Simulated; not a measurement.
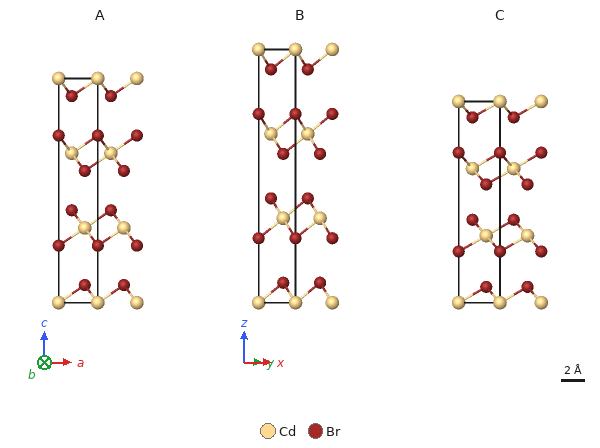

A scan of crystalline CdBr$_{2}$ (R-3m): the ratio of the cell's length along z to its lengths across, counted as 1 for the reference, is changed at fixed volume (a c/a path), with the atoms kept at their fractional coordinates. x, y and z are the Cartesian axes of the input. A ball-and-stick model of the conventional cell (3 times the calculation's cell), repeated 2 × 2 × 1 with one cell outlined, seen along the b axis. Lengths and directions refer to the drawn axes.

The calculation used an electronic-structure code, DFT PBEsol, scalar-relativistic, plane waves, PAW. Settings: plane-wave cutoff 420 eV; k-point mesh 9 × 9 × 9; occupations gaussian; smearing width 0.05 eV; no spin polarisation. Energies (free energies at the smearing named) are counted from the relaxed crystal.

Rank the frames from lowest to highest energy.

Lowest first: A (the relative ratio 1.00, 0.0 meV/atom), C (the relative ratio 0.85, 34.4 meV/atom), B (the relative ratio 1.20, 56.6 meV/atom). Over the whole scan: the lowest computed point lies at the relative ratio 1.00 (0.0 meV/atom). The distortion keeps the space group R-3m. At the relative ratio 1.20 the cell of the drawing goes a 3.969 → 3.735 Å, b 3.969 → 3.735 Å, c 19.709 → 22.256 Å.

Cost: 5 of the runs behind this (PBEsol single point; inputs of 3 atoms) needed 7.9 to 9.4 s of wall time each (median 8.2 s), on one thread (processor not recorded). The program was a development build.
